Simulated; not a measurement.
SnTe: single-point calculation

- system: SnTe (2 atoms in the cell)
- method: DFT, r2SCAN, plane waves, PAW

The structure derives from an entry of the Crystallography Open Database. The run did not end well. The geometry comes from this level: r2SCAN. It belongs to a series of runs on one base structure; here: scf.eigensolver.kind = dense. Figures and captions count atoms from 1; the log counts them from 0 in places.

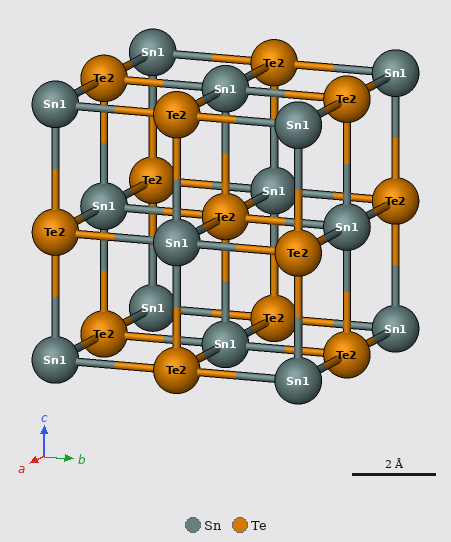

**Figure 1.** The structure (ball-and-stick view of the cell 4 times as large as that of the calculation, set on its symmetry axes, seen slightly off an axis; atoms are numbered from 1 in the order of the input).

The input:
```yaml
crystal:
  lattice:
    - [0.0, 3.189354573, 3.189354573]
    - [3.189354573, 0.0, 3.189354573]
    - [3.189354573, 3.189354573, 0.0]
  atoms:
    - { symbol: Sn, position: [0.0, 0.0, 0.0] }
    - { symbol: Te, position: [0.5, 0.5, 0.5] }
kpoints:
  mp_grid: { grid: [6, 6, 6] }
hamiltonian:
  xc: r2scan
scf:
  occupations: { method: fermi_dirac, width: 0.02 }
  n_extra_bands: 4
  eigensolver: { kind: dense }
output:
  forces: true
  stress: true
  eigenvalues: true
```

Machine: 4 threads of Arm Neoverse V1, 112 GiB of memory available, shared host.

Launch command:
```bash
dft run input.yaml --threads 4 --pin off --max-ram 3686MiB --backend cpu --events-out ev --progress --plain --runs-dir out
```

Output:
```
scf.n_extra_bands = 4 over 15 filled bands (N_el = 30.0): the run solves 19 bands
Engine: dft, aarch64-unknown-linux-gnu
Pseudopotentials: kind: paw
Pseudopotential: Sn, paw, valence charge 14, recommended cutoff 500 eV (meta_gga), Sn.paw
Pseudopotential: Te, paw, valence charge 16, recommended cutoff 500 eV (meta_gga), Te.paw
Functional definition: r2SCAN
  parameter k0 = 0.174
  parameter k1 = 0.065
  parameter a1 = 4.9479
  exchange = r2scan_x(k0 = k0, k1 = k1, a1 = a1)
  correlation = r2scan_c
Crystal: 2 atoms, lattice volume = 64.884 Å³
Basis set: ecut = 500 eV, 1639 PW (Γ), exchange–correlation on 144×144×144 points (64 copies of the dense FFT grid, shifted against one another)
Bands: 19, of which v1, the nominal top of the filled ones, is band 15 counted from 1 (14 counted from 0)
Symmetry: 48 space group operations
Space group: Fm-3m (ITA 225), of the structure as read, at distance tolerance 4.0e-5 Å
k-points: 16 of 216
Non-local potential: Sn, projectors of the file, l = 0: 2, l = 1: 2, l = 2: 2, l = 3: 2
Non-local potential: Te, projectors of the file, l = 0: 2, l = 1: 2, l = 2: 2, l = 3: 2
PAW form: soft (Blöchl's): semilocal exchange-correlation on the pseudo side does not see the compensation charge
PAW frozen core: Sn, regenerated for the run's functional (the file was generated under x = pbe(κ = 0.804, μ = 0.2195149727645171), c = pbe(β = 0.06672455060314922))
PAW frozen core: Te, regenerated for the run's functional (the file was generated under x = pbe(κ = 0.804, μ = 0.2195149727645171), c = pbe(β = 0.06672455060314922))
PAW one-centre angular grid: Sn, 590 points (default); XC on 249 of its mesh's 2787 points in the sphere
PAW one-centre angular grid: Te, 590 points (default); XC on 160 Gauss nodes
Initial density: superposition of atomic densities (neutral atoms: chi_scale 0, normalization atom), corrected by the library's trained network
Initial wavefunctions: pseudopotential atomic-orbital guess
Eigensolver: Dense (16 Hₖ)
Functional: x = r2scan, c = r2scan; τ floored in thin density (d = 2e-4 eV/Å³)
SCF iter   1: F=—  HF=-13033.972513 eV  |F-HF|=—  |Δ(HF+E_count)|=         —  Δρ=3.22e-3  dr2=5.18e-3  dr2_τ=5.74e-4  ethr=1.00e-1
preconditioner: auto → none  [insulator: Δε(μ)=0.119 eV  Ē_g=8.999 eV  σ=0.020 eV  W_gap=0.90  n_scr=14 (ndim 8)  ℏωp=14.6 eV  f_vac=0.012  D(μ)=0.17/eV (n_scr^D=0)  ε∞_Penn≈3.6]
SCF iter   2: F=—  HF=-13033.981776 eV  |F-HF|=—  |Δ(HF+E_count)|=   9.26e-3  Δρ=1.38e-3  dr2=8.55e-4  dr2_τ=2.65e-5  ethr=1.73e-5
SCF iter   3: F=—  HF=-13033.982082 eV  |F-HF|=—  |Δ(HF+E_count)|=   3.06e-4  Δρ=2.38e-4  dr2=1.39e-5  dr2_τ=8.92e-7  ethr=2.85e-6
SCF iter   4: F=—  HF=-13033.982094 eV  |F-HF|=—  |Δ(HF+E_count)|=   1.24e-5  Δρ=3.44e-5  dr2=6.77e-7  dr2_τ=1.66e-8  ethr=4.64e-8
```

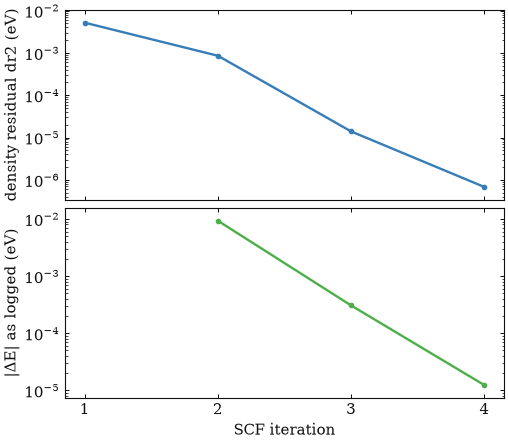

**Figure 2.** Convergence of the self-consistent field: density residual dr2 and size of the energy change against the SCF iteration. The run ended after 4 iterations.

```
Error: SIGTERM received: cancelled by the caller after 4 completed SCF iterations
```

What the run reported:

- outcome: stopped at the time limit
- space group (tolerance 0.01 Å): Fm-3m (225)
- wall time: 64 s (CPU time 4.2 min)
- peak memory: 1.9 GiB

What went wrong:

Settings noted for this run: scf.eigensolver.kind = dense. The run was cut off by its time limit, so the output is incomplete.
